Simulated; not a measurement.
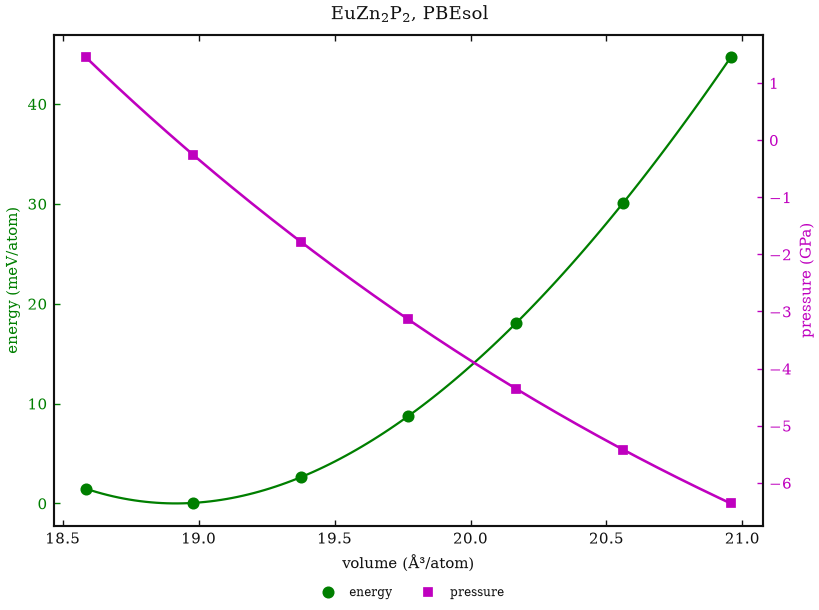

Method: all-electron LAPW DFT, collinear spins; energies at scaled volumes of the given cell, shape and fractions fixed, counted from the fit's minimum, third-order Birch-Murnaghan fit. Level: PBEsol, collinear spin.

```
         setting                                   value
          k mesh                                   8×8×4
     occupations                             Fermi–Dirac
  smearing width                                 0.05 eV
      potentials  all electron LAPW, scalar relativistic
program settings               basis error eV/atom 0.001
```

The given structure:
```cif
data_structure
_symmetry_space_group_name_H-M 'P 1'
_symmetry_Int_Tables_number 1
_cell_length_a 4.0642
_cell_length_b 4.0642
_cell_length_c 6.9107
_cell_angle_alpha 90.000
_cell_angle_beta 90.000
_cell_angle_gamma 120.000
_cell_volume 98.86
loop_
_atom_site_label
_atom_site_type_symbol
_atom_site_fract_x
_atom_site_fract_y
_atom_site_fract_z
_atom_site_occupancy
Eu1 Eu 0.00000 0.00000 0.00000 1
Zn1 Zn 0.33333 0.66667 0.63406 1
Zn2 Zn 0.66667 0.33333 0.36594 1
P1 P 0.33333 0.66667 0.27023 1
P2 P 0.66667 0.33333 0.72977 1
```

Caption: Energy and pressure against volume for EuZn₂P₂, space group P-3m1 (No. 164).

A third-order Birch–Murnaghan fit gives V0 = 18.92 Å³/atom, B0 = 78.8 GPa and B′ = 4.6. The energy is 1.47 meV/atom at volume 18.58 Å³/atom and 44.67 meV/atom at 20.96 Å³/atom; the lowest computed point is at volume 18.98 Å³/atom (0.06 meV/atom), and no other minimum shows. The pressure falls from 1.45 GPa at volume 18.58 Å³/atom to −6.36 GPa at 20.96 Å³/atom, and changes sign near 18.92 Å³/atom.

Caveats: the atomic fractions, and in a volume scan the shape, are frozen while scaling, which makes layered, chain and framework solids too stiff.

Timing: a run of the PBEsol equation of state behind this (5 atoms in its input) took 6 min on 4 threads of Intel Xeon Platinum 8375C (Ice Lake). The host was shared, and the program was a development build.
